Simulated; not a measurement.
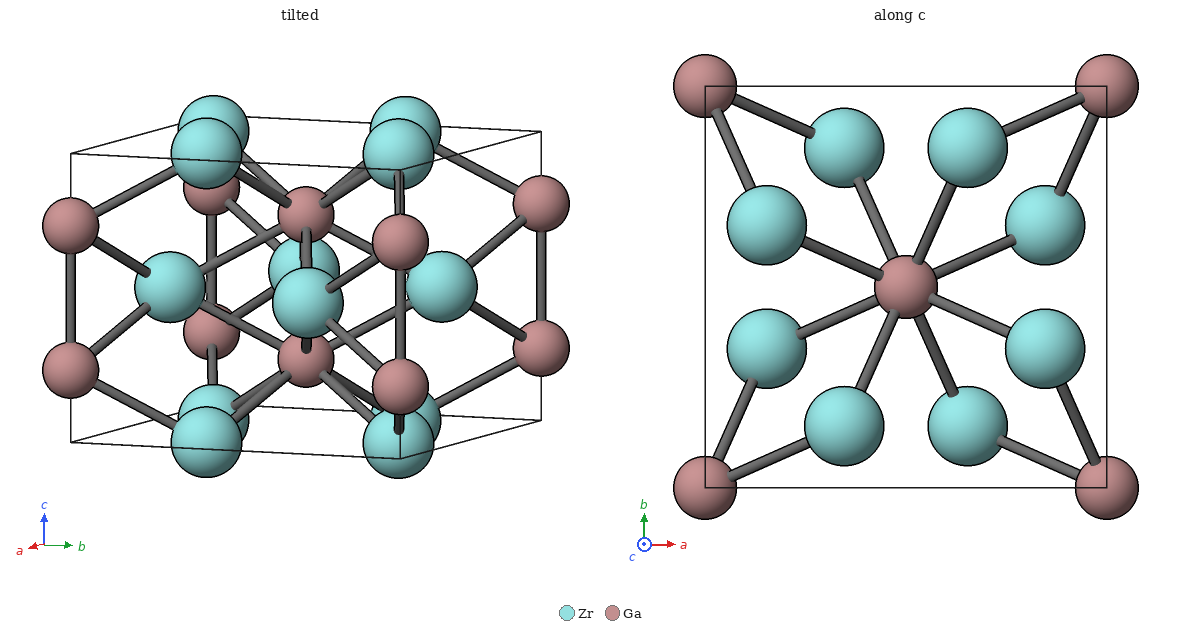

A ball-and-stick picture of a crystal structure, seen slightly off an axis and along the c axis. The conventional unit cell is drawn as a box.

Zr₂Ga, space group I4/mcm (No. 140), a = 6.717 Å, b = 6.717 Å, c = 5.447 Å, α = 90.00°, β = 90.00°, γ = 90.00°. The cell started as a structure as deposited in the Crystallography Open Database. Earlier steps of the study may have refined or changed the cell and positions. A calculation with the program used it as input.

This one geometry was computed with an electronic-structure code (DFT, plane waves, PAW) at four levels of theory: r2SCAN, LDA, PBE and PBE with spin-orbit coupling.

Q: Which level gives the highest pressure at this volume, and what does that say about its equilibrium volume?

A: Highest: PBE (0.0 GPa) and PBE with spin-orbit coupling (0.0 GPa), which points to the largest equilibrium volume. Lowest, with the smallest volume: LDA (-7.2 GPa). Levels within 0.5 GPa of each other can't be told apart.

Q: How does the band gap change with the level of theory?

A: All levels give a metal.

Q: Collect the results in a table.

A:
| level | cutoff (eV) | k-mesh of the run's cell | gap (eV) | pressure (GPa) |
| --- | --- | --- | --- | --- |
| r2SCAN | 500 | 8×8×8 | metal | -0.7 |
| LDA | 420 | 8×8×8 | metal | -7.2 |
| PBE | 420 | 8×8×8 | metal | 0.0 |
| PBE with spin-orbit coupling | 420 | 8×8×8 | metal | 0.0 |

Gaps are taken on the k-mesh, the band path or extra points of each run.

Wall-clock times with 6 atoms in the input: PBE single point, 92 s; LDA single point, 97 s; r2SCAN single point, 2.8 min; PBE single point with spin-orbit coupling, 4.9 min. They ran on one thread of Intel Xeon Platinum 8488C (Sapphire Rapids). The times give a sense of scale, and aren't a controlled comparison. The hosts were shared with other jobs. The program was a development build.
